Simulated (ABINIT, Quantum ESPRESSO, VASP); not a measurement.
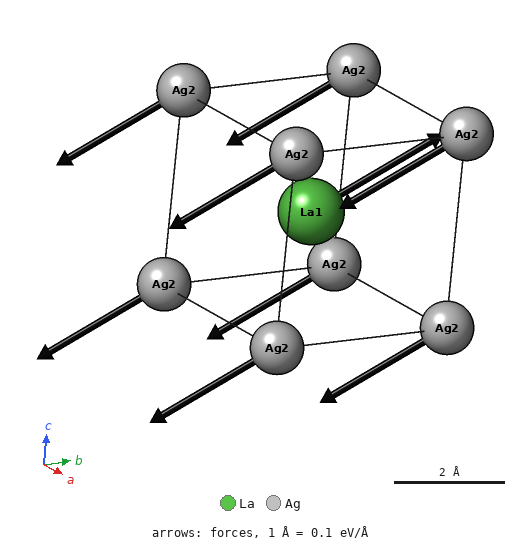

LaAg (2 atoms) with its atoms moved off their places at random, by some hundredths of an ångström. The arrows are the forces from VASP (PBE potentials, release 64 La, Ag). The parent cell is a structure as deposited in the Crystallography Open Database.

```
La Ag
1.0
     3.76000    0.00000    0.00000
     0.00000    3.76000    0.00000
     0.00000    0.00000    3.76000
La Ag
1 1
Direct
  0.49446 0.48758 0.49158
  0.00205 0.00561 0.00490
```

The same cell was run in three programs or potential sets. Alike in all runs: functional PBE; k mesh 7 × 7 × 7 on the run's cell of 2 atoms; occupations fermi-dirac, width 0.05 eV; no spin polarisation; no spin-orbit coupling. The table gives the Cartesian components of the force on La1; with the net force removed, that on Ag2 is equal and opposite.

| program | Fx on La1 (eV/Å) | Fy on La1 (eV/Å) | Fz on La1 (eV/Å) |
| --- | --- | --- | --- |
| VASP (PBE potentials, release 64 La, Ag) | 0.072 | 0.171 | 0.127 |
| ABINIT (JTH PAW PBE v2.0) | 0.070 | 0.174 | 0.127 |
| Quantum ESPRESSO (SSSP 1.3 efficiency) | ? | ? | ? |

What does Quantum ESPRESSO (SSSP 1.3 efficiency) give?

Answer. (0.073, 0.173, 0.128) eV/Å on La1. The medians of the other rows are 0.071, 0.172, 0.127 eV/Å.

How well do the programs agree?

Answer. The size of the force spans 0.225 to 0.227 eV/Å. Against the median force vectors, the rows deviate by 0.002 eV/Å rms as a rule and by 0.002 eV/Å at most. With one functional throughout, the spread comes from potentials, basis sets and numerical settings. Deviations count direction as well as size.

Wall-clock times with 2 atoms in the input: PBE single point in Quantum ESPRESSO, 3.7 min on one thread of Arm Neoverse V2. The times give a sense of scale. The hosts were shared, so the times are rough. The version of Quantum ESPRESSO was 7.5.
